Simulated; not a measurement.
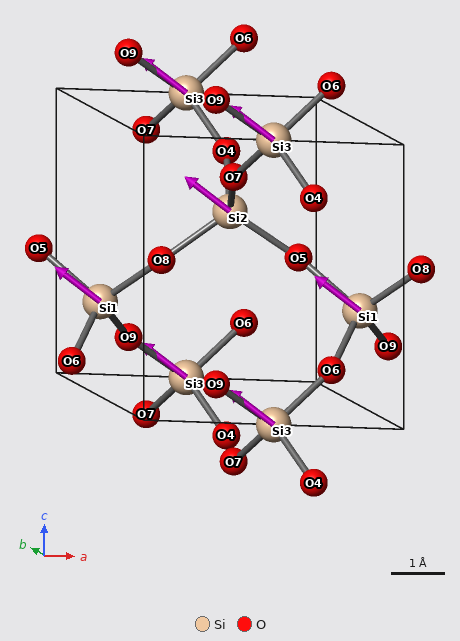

A scan of solid SiO2 (P6_422): the whole Si sublattice is shifted rigidly, towards the nearest copy of atom 2 (Si) at 3.121 Å, all else fixed. The picture shows the reference cell. The purple arrows give the direction of positive displacement. The picture is a ball-and-stick view of the cell of the calculation, seen slightly off an axis.

Theory: DFT LDA, scalar-relativistic, plane waves, PAW. Set-up: plane-wave cutoff 420 eV; k-point mesh 6 × 6 × 4; occupations gaussian; smearing width 0.05 eV; no spin polarisation. Energies (free energies at the smearing named) are counted from the relaxed crystal.

```xyz
9
Lattice="5.0387 0.0000 0.0000 -2.5193 4.3636 0.0000 0.0000 0.0000 5.5249" Properties=species:S:1:pos:R:3 pbc="T T T"
Si   -1.2597    2.1818    1.8416
Si    1.2597    2.1818    3.6832
Si    2.5193    0.0000    0.0000
O     0.9488    3.4569    4.6040
O     2.5193    2.5501    2.7624
O     3.4681    0.9068    0.9208
O     1.5706    0.9068    4.6040
O     0.0000    1.8136    2.7624
O    -0.9488    3.4569    0.9208
```

Q: What energies does the calculation give (the displacement: −0.1000, −0.0750, −0.0500, −0.0250, 0.0000, 0.0125, 0.0250, 0.0375, 0.0500, 0.0625, 0.0750, 0.0875, 0.1000 Å)?

A:
```tsv
displacement (Å)	ΔE (meV/cell)
−0.1000	543
−0.0750	303
−0.0500	134
−0.0250	33
0.0000	0
0.0125	8
0.0250	33
0.0375	75
0.0500	134
0.0625	210
0.0750	303
0.0875	414
0.1000	543
```

Points that are alike by symmetry were computed once.

Of the computed points the lowest is at the displacement 0.00 Å, 0 meV/cell. The end points stand at 543 meV/cell (−0.10 Å) and 543 meV/cell (0.10 Å). A fit over the points gives a curvature at zero of about 110 eV/Å² per cell. The well is symmetric. At the highest point the shortest interatomic distance is 1.51 Å, against 1.60 Å in the reference. The distortion takes the space group from P6_422 to P1.

The computed profile (hollow markers are points alike by symmetry):

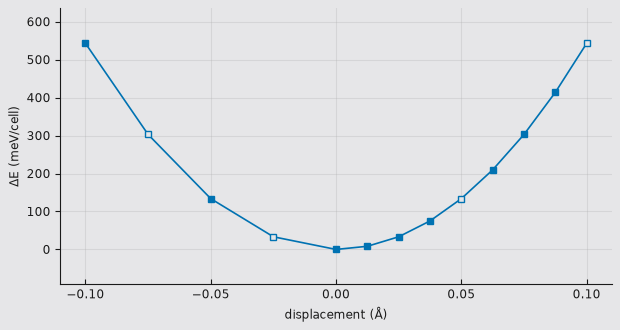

Timing: 9 of the runs behind this (LDA single point; inputs of 9 atoms) took 7.9 to 21 s of wall time each (median 9.6 s), on 2 threads of AMD EPYC (Zen 3) or virtual AMD Turin (Zen 5). Launch command: `dft run input.yaml --threads 2 --pin off --max-ram 5120MiB --backend cpu --events-out ev --progress --plain --runs-dir out`. The hosts were shared, so the times are rough. The program was a development build.
